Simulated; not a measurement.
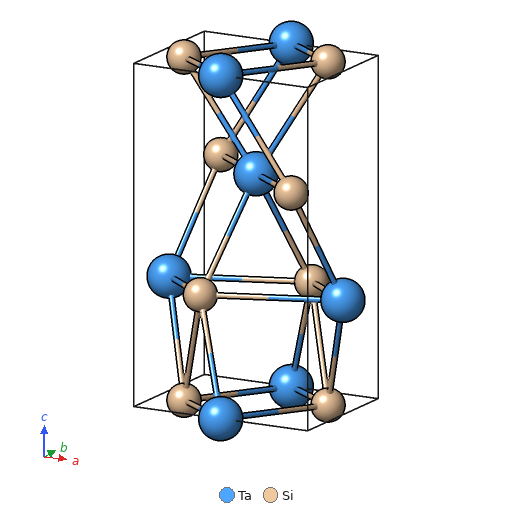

System: TaSi₂, space group P6_422 (No. 181). The picture shows the conventional cell.

Structure:
```yaml
crystal:
  lattice:
    - [4.76100, 0.00000, 0.00000]
    - [-2.38050, 4.12310, 0.00000]
    - [0.00000, 0.00000, 6.55610]
  atoms:
    - { symbol: Ta, position: [0.50000, 0.00000, 0.00000] }
    - { symbol: Ta, position: [0.50000, 0.50000, 0.66667] }
    - { symbol: Ta, position: [0.00000, 0.50000, 0.33333] }
    - { symbol: Si, position: [0.15930, 0.31860, 0.00000] }
    - { symbol: Si, position: [0.84070, 0.15930, 0.66667] }
    - { symbol: Si, position: [0.68140, 0.84070, 0.33333] }
    - { symbol: Si, position: [0.84070, 0.68140, 0.00000] }
    - { symbol: Si, position: [0.15930, 0.84070, 0.66667] }
    - { symbol: Si, position: [0.31860, 0.15930, 0.33333] }
```

One of the inputs:
```
crystal:
  lattice:
    - [4.7205197194, 0.0, 0.0]
    - [-2.3602598597, 4.0880899961, 0.0]
    - [0.0, 0.0, 6.5067677245]
  atoms:
    - { symbol: Ta, position: [0.5, 0.0, 0.0] }
    - { symbol: Ta, position: [0.5, 0.5, 0.6666666667] }
    - { symbol: Ta, position: [0.0, 0.5, 0.3333333333] }
    - { symbol: Si, position: [0.159249836, 0.3184996719, 0.0] }
    - { symbol: Si, position: [0.840750164, 0.159249836, 0.6666666667] }
    - { symbol: Si, position: [0.6815003281, 0.840750164, 0.3333333333] }
    - { symbol: Si, position: [0.840750164, 0.6815003281, 0.0] }
    - { symbol: Si, position: [0.159249836, 0.840750164, 0.6666666667] }
    - { symbol: Si, position: [0.3184996719, 0.159249836, 0.3333333333] }
basis:
  ecutwfc: 420
kpoints:
  mp_grid: { grid: [12, 12, 6] }
hamiltonian:
  xc: pbesol
scf:
  occupations: { method: gaussian, width: 0.1 }
output:
  forces: true
  stress: true
  eigenvalues: true
relax:
  adjacent_minimum: "off"
  f_tol: 0.008
  max_steps: 50
  cell: { stress_tol: 0.08, p_target: 5.0 }
```

Command:
```bash
dft run input.yaml --threads 2 --pin off --max-ram 5120MiB --backend cpu --events-out ev --progress --plain --runs-dir out
```

How it was computed, with an electronic-structure code: volume, enthalpy and cell of a crystal along a series of hydrostatic pressures at zero temperature, keeping its symmetry; changes are against the given cell; the k mesh follows the cell and the gap; plane waves with PAW datasets, Γ-centred k mesh. Level: PBEsol, no spin polarisation.

- wave cutoff: 420 eV
- occupations: Gaussian
- k mesh at zero pressure: 12×12×6
- smearing width at zero pressure: 0.1 eV

The change of b equals the change of a.

Describe the result: the volume change and change of a against applied pressure. The applied pressure takes the values −2, 0, 2, 5, 10, 20 GPa.

The volume change falls from 1.06 % at applied pressure −2 GPa to −8.19 % at 20 GPa. The change of a falls from 0.39 % at applied pressure −2 GPa to −3.08 % at 20 GPa. The solid is metallic at every point.

```json
{"applied pressure (GPa)": "-2", "volume change (%)": "1.06", "change of a (%)": "0.39"}
{"applied pressure (GPa)": "0", "volume change (%)": "0.00", "change of a (%)": "0.00"}
{"applied pressure (GPa)": "2", "volume change (%)": "-1.00", "change of a (%)": "-0.37"}
{"applied pressure (GPa)": "5", "volume change (%)": "-2.40", "change of a (%)": "-0.89"}
{"applied pressure (GPa)": "10", "volume change (%)": "-4.53", "change of a (%)": "-1.69"}
{"applied pressure (GPa)": "20", "volume change (%)": "-8.19", "change of a (%)": "-3.08"}
```

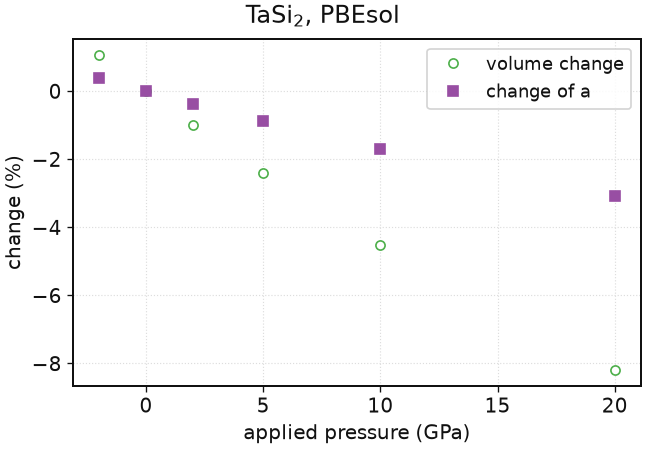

Run times: 5 of the runs behind this (inputs of 9 atoms) needed 76 to 93 s of wall time each (median 77 s), on 2 threads of Arm Neoverse V1. The hosts were shared, so the times are rough. The program was a development build.
